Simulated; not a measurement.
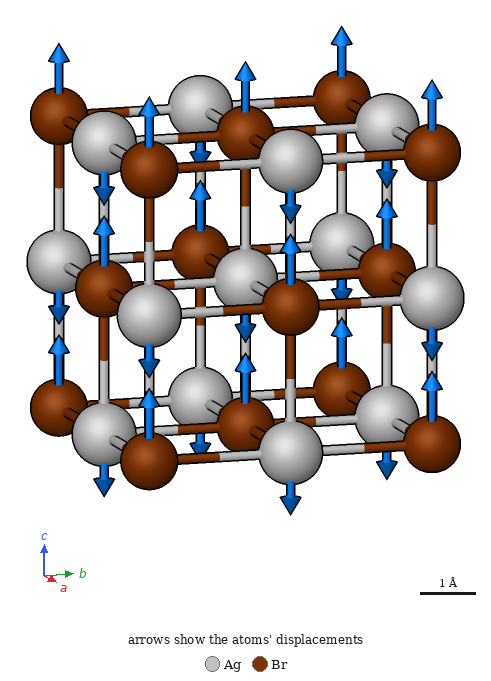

One vibrational mode of crystalline AgBr relaxed at 16 GPa at the zone centre. The blue arrows are the displacements of the atoms (eigenvector over the root of the mass), of arbitrary overall length and sign. A ball-and-stick model of the conventional cell (4 times the calculation's cell), seen slightly off an axis. Lengths and directions refer to the drawn axes.

Theory: DFT PBE, scalar-relativistic, plane waves, PAW. (plane-wave cutoff 420 eV; k-point mesh 10 × 10 × 10; occupations fixed; target pressure 16 GPa; no spin polarisation)

Frequencies are those without the non-analytic (LO–TO) term.

**Describe the mode and give its frequency.**

This is the T₁u mode (triply degenerate; one member of the set is drawn) at 145 cm⁻¹, the only optical level, infrared-active by symmetry. The Br sublattice moves against the Ag sublattice, along c; it stretches the shortest Ag–Br bonds (2.71 Å); the kinetic energy is shared as Br 57 %, Ag 43 %. Its infrared intensity is 3.1 (D/Å)²/amu for the set. The value is the transverse one; the longitudinal partner lies at 170 cm⁻¹.

Timing: the PBE phonon run behind this took 2.6 min on one thread (processor not recorded). Command: `dft run input.yaml --threads 1 --pin off --max-ram 1228MiB --backend cpu --events-out ev --progress --plain --runs-dir out`. The program was a development build.
